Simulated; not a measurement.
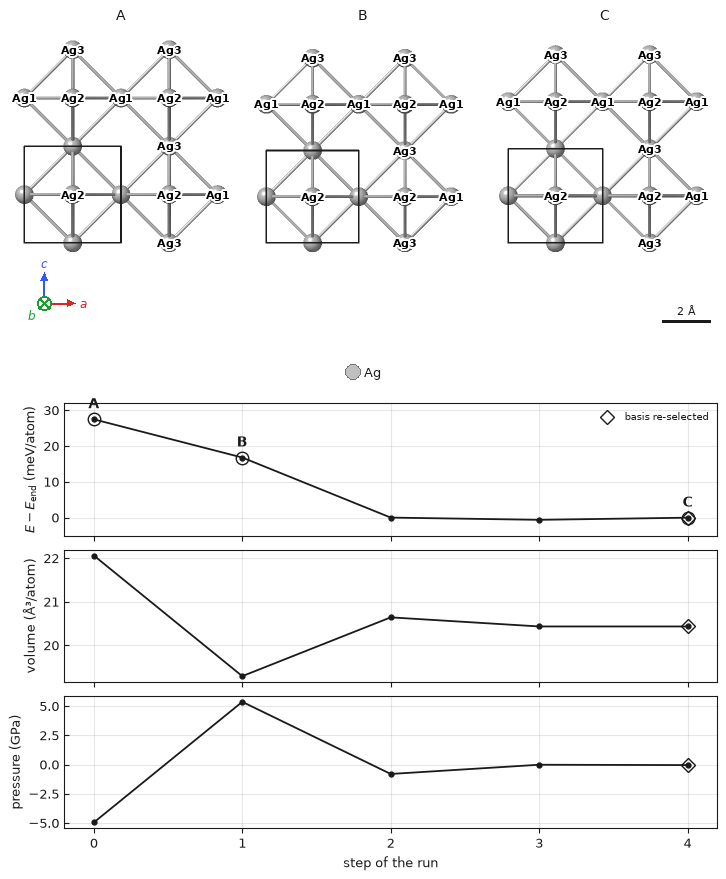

Frames of a relaxation of crystalline Ag (set up in Pm-3m) (coarse preliminary run), marked on the history of the run. Style: ball-and-stick. Shown: the cell of the calculation, repeated 2 × 1 × 2 with one cell outlined, along the b axis.

Case: 2 of 2 Li taken out, relaxed.

Level of theory: DFT r2SCAN, scalar-relativistic, plane waves, PAW.

Input
```yaml
crystal:
  lattice:
    - [4.04512754, 0.0, 0.0]
    - [0.0, 4.04512754, 0.0]
    - [0.0, 0.0, 4.04512754]
  atoms:
    - { symbol: Ag, position: [0.0, 0.5, 0.5] }
    - { symbol: Ag, position: [0.5, 0.0, 0.5] }
    - { symbol: Ag, position: [0.5, 0.5, 0.0] }
basis:
  ecutwfc: 500
kpoints:
  mp_grid: { grid: [6, 6, 6] }
hamiltonian:
  xc: r2scan
scf:
  occupations: { method: gaussian, width: 0.1 }
output:
  forces: true
  stress: true
  eigenvalues: true
relax:
  adjacent_minimum: "off"
  f_tol: 0.0325
  max_steps: 70
  cell: { stress_tol: 0.24 }
```

Command:
```bash
dft run input.yaml --threads 2 --pin off --max-ram 5120MiB --backend cpu --events-out ev --progress --plain --runs-dir out
```

> What happens along the run?

Over 3 accepted moves (4 points after the start) the energy falls by 27.5 meV per atom. All forces vanish by symmetry, so only the cell relaxes. The pressure goes from −4.94 to −0.04 GPa. At 1 point the geometry stayed and the basis and grid were re-selected for the new cell (energy shift of 0.6 meV per atom at most each time). No atom moves by more than 0.005 Å relative to the cell. The volume changes by −7.4 %, with a = b = c 4.045 → 3.943 Å (−2.5 %). Among the contacts that change: Ag1–Ag2 2.860 → 2.788 Å. The space group stays Pm-3m (No. 221). Cost: 4.8 s on 2 threads of AMD EPYC 9B45 (Zen 5), on a shared host, peak memory 0.54 GiB. Energy changes below include the shifts from bases selected anew. From step 0 to 1: volume −12.6 %, energy −10.7 meV per atom. From step 1 to 4: volume +5.9 %, energy −16.8 meV per atom.
